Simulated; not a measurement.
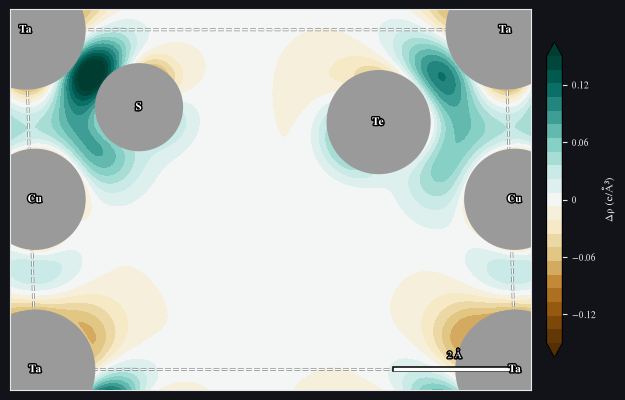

Figure. TaCu3TeSe2S. Density of the crystal less the sum of free-atom densities: a map on the (010) plane of the conventional cell, with grey discs over the atomic cores. Cores are masked to 1.0 Å (Ta), 0.9 Å (Cu), 0.9 Å (Te), 0.8 Å (Se) and 0.7 Å (S).

Space group Cm; not relaxed (largest force 0.5 eV/Å); the calculation finds a residual pressure of about −4 GPa at this fixed cell. The cell comes from a database of computed structures, not from a measurement.

The calculation used an electronic-structure code, DFT PBEsol, scalar-relativistic, plane waves, PAW.

The plotted fields are those of the smooth pseudo-waves, so they aren't physical inside the PAW spheres.

Q: What does the deformation density say about the bonding?

A: S–Ta (2.33 Å): Δρ is +0.16 e/Å³ at the midpoint, with a peak of 0.18 e/Å³ 1.0 Å from S: bond charge of a polar bond.
- Cu–S (2.36 Å): Δρ is +0.07 e/Å³ at the midpoint, with a peak of 0.08 e/Å³ 1.0 Å from S: charge gathers in the bond, as in covalent bonding.
- Se–Ta (2.46 Å): Δρ is +0.13 e/Å³ at the midpoint, where it peaks: bond charge of a polar bond (this contact isn't in the plane drawn).
- Cu–Se (2.47 Å): Δρ is +0.07 e/Å³ at the midpoint (this contact isn't in the plane drawn).
- Over the whole cell, outside the masked cores, the largest gain, 0.18 e/Å³, lies 1.0 Å from a sulfur nucleus and 1.4 Å from a tantalum one, and the largest loss lies at the edge of the masked core of Ta.
- In all about 0.21 e an atom is rearranged against the free atoms.
- Bader charges: Ta +1.51, Cu +0.27, Te −0.34, Se −0.60 and S −0.76 e.

Q: Metal or insulator at this level?

A: It is gapped, with a Kohn–Sham gap of 1.4 eV at the computed k-points.

Cost of the run: 3.4 min on 2 threads of Arm Neoverse N1, with other jobs on the host, peak memory 0.95 GiB.
